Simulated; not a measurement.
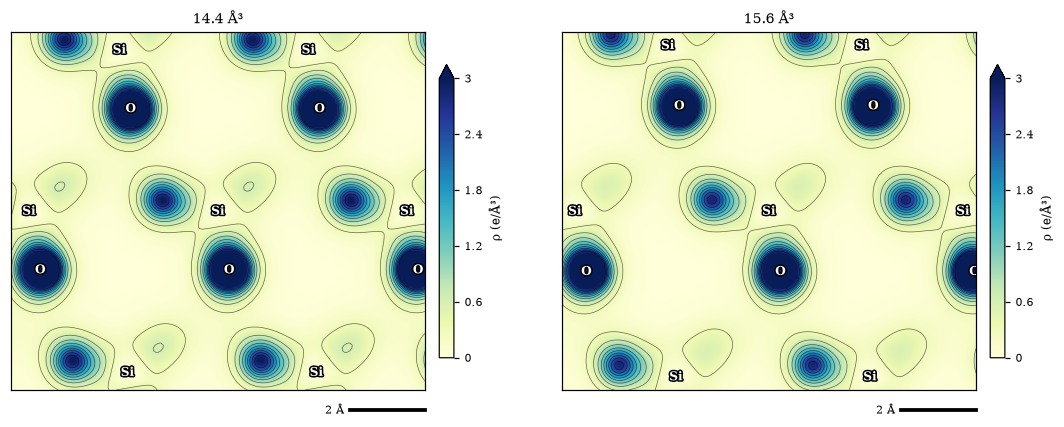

SiO2. The valence electron density of cells scaled evenly to different volumes (given per atom above each panel), on the (100) plane of each (indices in the axes of the cell below), at one length scale and on one colour scale.

A structure from a database of computed crystals, not necessarily the ambient phase.

These are results of Kohn-Sham DFT of a periodic cell, PBE, built-in PAW, not measurements.

In a PAW calculation such maps are meaningful between the atoms, not at the nuclei.

The largest cell:

```xyz
6
Lattice="-2.5099 2.5099 3.7038 2.5099 -2.5099 3.7038 2.5099 2.5099 -3.7038" Properties=species:S:1:pos:R:3 pbc="T T T"
Si    0.0000    2.5099    1.8519
Si    0.0000    0.0000    0.0000
O    -0.4859    3.7648    0.9259
O    -1.2549    2.0240    2.7778
O     1.2549    2.9958    2.7778
O     0.4859    1.2549    0.9259
```

| volume (Å³/atom) | Si–O contact in the plane (Å) | ρ at its midpoint (e/Å³) | pressure (GPa) | gap on the mesh (eV) | 
| --- | --- | --- | --- | --- |
| 14.36 | 1.590 | 1.307 | 12.0 | 6.14 | 
| 14.96 | 1.612 | ? | ? | ? | 
| 15.55 | 1.634 | 1.198 | −1.8 | 5.69 | 

What values belong in the row with question marks?

Over the known rows ln ρ falls by 1.98 per Å of Si–O distance (the line through the two), which gives 1.251 e/Å³ at 1.612 Å; the calculation gives 1.249 e/Å³. For the pressure, a straight line in volume between the neighbouring rows gives 5.0 GPa; the calculation gives 4.4, lower because pressure rises ever faster on compression. For the gap on the mesh, a straight line in volume between the neighbouring rows gives 5.91 eV; the calculation gives 5.92.

Cost: 3 timed runs behind this (PBE single point; inputs of 6 atoms) needed 7.2 to 7.7 s of wall time each, on 2 threads of AMD EPYC 7R43 (Zen 3). Launch command: `dft run input.yaml --threads 2 --pin off --max-ram 5120MiB --backend cpu --events-out ev --progress --plain --runs-dir out`. The hosts were shared, and the program was a development build.
